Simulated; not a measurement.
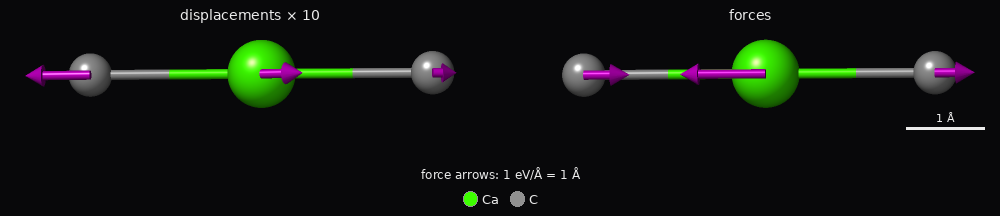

Left: solid CaC$_{2}$ (set up in C2/m) in its unrelaxed database cell, with purple arrows for the displacements applied to it. Right: the displaced structure with the computed forces. The picture is a ball-and-stick view of the molecule without its box, seen face on.

All numbers below come from an electronic-structure code, DFT PBE+D3(BJ), scalar-relativistic, plane waves, PAW. Settings: plane-wave cutoff 420 eV; k-point mesh 2 × 2 × 2; occupations gaussian; smearing width 0.02 eV; collinear spin.

> Describe the distortion and the response.

Atoms are displaced by up to 0.09 Å (root mean square over those that move 0.06 Å). No relaxation follows. It costs 3.35 kJ/mol. The largest force is 1.1 eV/Å, on the Ca atom. The forces point partly back along the displacements (cosine −0.66). Among the bonded contacts that change: C–Ca 2.236 → 2.211 to 2.379 Å.

Of two timed runs behind this (PBE+D3(BJ) single point; inputs of 3 atoms), the shorter needed 2.2 min of wall time and the longer 2.6 min, on one thread of Arm Neoverse N1. The hosts were shared, and the program was a development build.
